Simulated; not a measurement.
```cif
data_structure
_symmetry_space_group_name_H-M 'P 1'
_symmetry_Int_Tables_number 1
_cell_length_a 6.9953
_cell_length_b 6.9953
_cell_length_c 6.9953
_cell_angle_alpha 90.000
_cell_angle_beta 90.000
_cell_angle_gamma 90.000
_cell_volume 342.31
loop_
_atom_site_label
_atom_site_type_symbol
_atom_site_fract_x
_atom_site_fract_y
_atom_site_fract_z
_atom_site_occupancy
Sr1 Sr 0.00000 0.00000 0.00000 1
Sr2 Sr 0.50000 0.50000 0.00000 1
Sr3 Sr 0.50000 0.00000 0.50000 1
Sr4 Sr 0.00000 0.50000 0.50000 1
Cl1 Cl 0.75000 0.25000 0.25000 1
Cl2 Cl 0.25000 0.75000 0.25000 1
Cl3 Cl 0.25000 0.25000 0.75000 1
Cl4 Cl 0.75000 0.75000 0.75000 1
Cl5 Cl 0.25000 0.25000 0.25000 1
Cl6 Cl 0.75000 0.75000 0.25000 1
Cl7 Cl 0.75000 0.25000 0.75000 1
Cl8 Cl 0.25000 0.75000 0.75000 1
```

Space group Fm-3m; a structure from a database of computed crystals, not necessarily the ambient phase; started from the database structure prototype, which need not be the ambient phase.

Method: DFT, HSE06, plane waves, PAW.

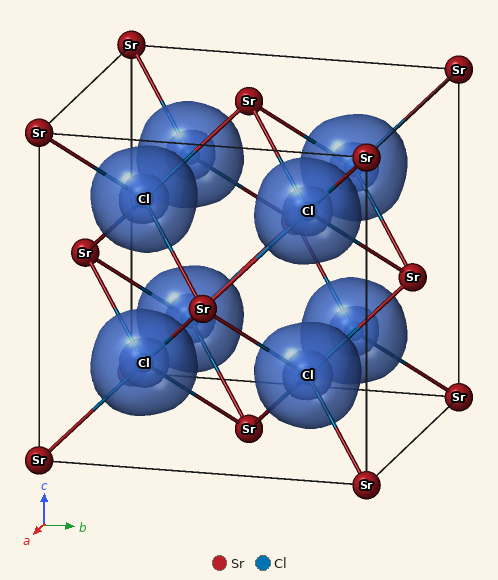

SrCl₂. Isosurface of the electron localisation function at 0.8 (blue), seen slightly off an axis. Core shells and regions of very low density are left out. Sticks mark near contacts.

In a PAW calculation such maps are meaningful between the atoms, not at the nuclei.

Identify the bonds, lone pairs and shells in this picture.

Answer. The surface consists of eight regions wrapped around Cl (the valence shell of each), counted in one cell of 12 atoms. Any copies at cell faces, edges or corners count once. Along the contacts the grid gives the following. Sr–Cl (3.03 Å): the ELF peaks at about 0.90 in the valence shell of Cl, 0.8 Å from its nucleus, and drops to about 0.05 between the two atoms (a closed-shell, largely ionic contact).

Time and hardware: the HSE06 single point behind this (3 atoms in its input) took 16 s of wall time on one NVIDIA H100 GPU, with 2 threads of AMD EPYC 7R13 (Zen 3). The host was shared with other jobs. The program was a development build.
